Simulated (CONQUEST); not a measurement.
## PbS: 7 runs along one coordinate

System: PbS (Fm-3m, 4 atoms in the cell).
Method: Kohn-Sham DFT of a periodic cell, PBEsol, PseudoDojo NC PBEsol, no spin polarisation (CONQUEST 1.3).

The 7 runs differ only in the geometry, by an even scaling of the cell at fixed fractional positions. The structure derives from an entry of the Crystallography Open Database.

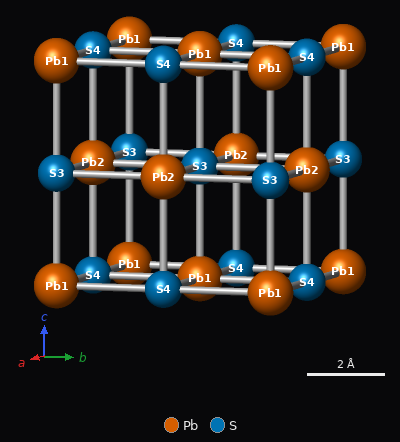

Figure 1. The structure of run 4 (ball-and-stick view of the cell 2 times as large as that of the calculation, set on its symmetry axes, seen at an oblique angle; atoms are numbered from 1 in the order of the input).

### Input of run 4
```
IO.Title PbS
IO.Coordinates coords.dat
IO.FractionalAtomicCoords T
IO.Iprint 2
IO.Iprint_init 1
General.NumberOfSpecies 2
General.PseudopotentialType hamann
AtomMove.TypeOfRun static
AtomMove.FullStress T
Grid.PointsAlongX 40
Grid.PointsAlongY 40
Grid.PointsAlongZ 60
DM.SolutionMethod diagon
Diag.MPMesh T
Diag.GammaCentred T
Diag.MPMeshX 6
Diag.MPMeshY 6
Diag.MPMeshZ 5
Diag.kT 0.00183747
minE.SCTolerance 1e-6
SC.MaxIters 100
IO.AtomChargeOutput T
%block ChemicalSpeciesLabel
1 207.200 Pb
2 32.070 S
%endblock
```

Command:
```bash
OMP_NUM_THREADS=1 Conquest
```

Lattice vectors (Å) and fractional positions of run 4:
```
   4.194204    0.000000    0.000000
   0.000000    4.194204    0.000000
   0.000000    0.000000    5.931500
Pb  0.000000  0.000000  0.000000
Pb  0.500000  0.500000  0.500000
S   0.000000  0.000000  0.500000
S   0.500000  0.500000  0.000000
```

Run 3 has the same physical settings and fractional positions; its lattice vectors (Å) are:
```
   4.166054    0.000000    0.000000
   0.000000    4.166054    0.000000
   0.000000    0.000000    5.891690
```

### Results, with one run withheld

```tsv
run	volume per atom (Å³)	free energy per atom, from the lowest run given (meV)	pressure (GPa)	gap on the mesh (eV)
1	24.521	16.52	3.94	0.59
2	25.042	6.35	2.26	0.65
3	25.564	?	?	?
4	26.086	0.00	−0.30	0.76
5	26.607	2.80	−1.37	0.81
6	27.129	9.20	−2.46	0.86
7	27.651	18.76	−3.32	0.90
```

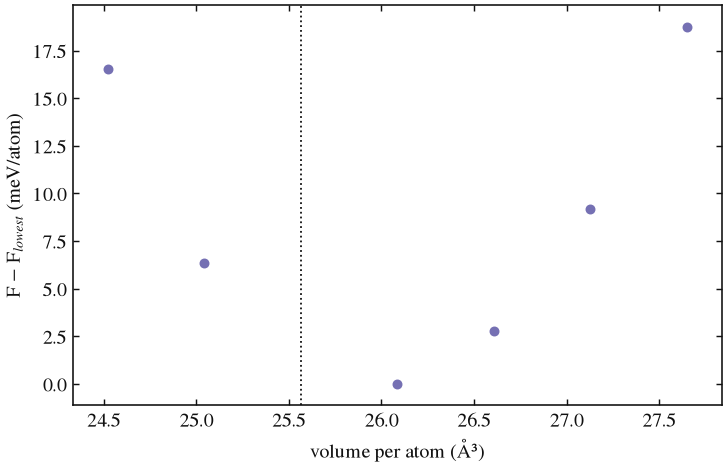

Figure 2. Free energy per atom of the runs given; the dotted line marks run 3.

Fit the runs given and predict run 3.

A cubic polynomial in V^(−2/3) (the Birch–Murnaghan form), fitted to the 6 runs given, misses them by at most 0.03 meV per atom. With x = V^(−2/3) − 0.11355 Å⁻², it reads F = 0.076116 − 889.37 x + 8.542e+05 x² + 5.6607e+05 x³ (meV per atom). At run 3 it gives 1.00 meV per atom, and the run itself gives 1.09. The slope of the fit gives a pressure −dF/dV of 0.96 GPa there, and the run prints 1.00 GPa. The fit has its minimum at 25.956 Å³ per atom, where V d²F/dV² gives 61 GPa: the bulk modulus at this level, since symmetry fixes the shape and the positions. The gap on the mesh goes, without turning, from 0.59 eV in run 1 to 0.90 eV in run 7; run 3 has 0.71 eV. These are gaps of this functional on this mesh, which can miss the band edges; they aren't the measured gap.

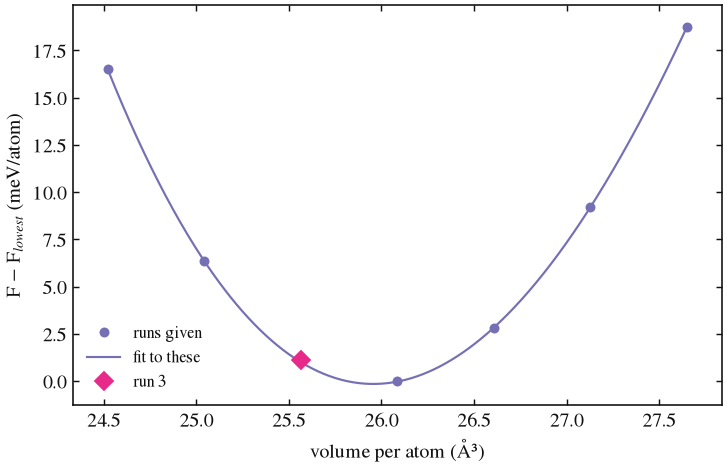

Figure 3. The fit and the withheld run.

### Some lines of the output (run 3)
```
[...]
          DFT Total Energy                 :      -162.612225877295003 Ha
          Free Energy (E-TS)               :      -162.618057018984672 Ha
          DFT Total Energy                 :      -162.617929611795148 Ha
          Free Energy (E-TS)               :      -162.617965371762836 Ha
          DFT Total Energy                 :      -162.617951596286247 Ha
          Free Energy (E-TS)               :      -162.617959783392962 Ha
          DFT Total Energy                 :      -162.617957086257434 Ha
          Free Energy (E-TS)               :      -162.617960240734959 Ha
          DFT Total Energy                 :      -162.617957854249653 Ha
          Free Energy (E-TS)               :      -162.617959974039195 Ha
          DFT Total Energy                 :      -162.617957745904647 Ha
      | Free Energy as E-TS      =      -162.617959974039195 Ha
      |* DFT total energy        =      -162.617957745904647 Ha
    force: Average pressure:      1.00294286 GPa
```

Notes: Spin–orbit coupling is left out, which matters for Pb. With a small basis of atomic orbitals these values can differ much from converged plane-wave results.

Cost: 7 timed runs behind this (PBEsol equation of state) took 44 to 48 s of wall time each (median 46 s), on one thread of AMD EPYC 7R43 (Zen 3). The hosts were shared, so the times are rough.
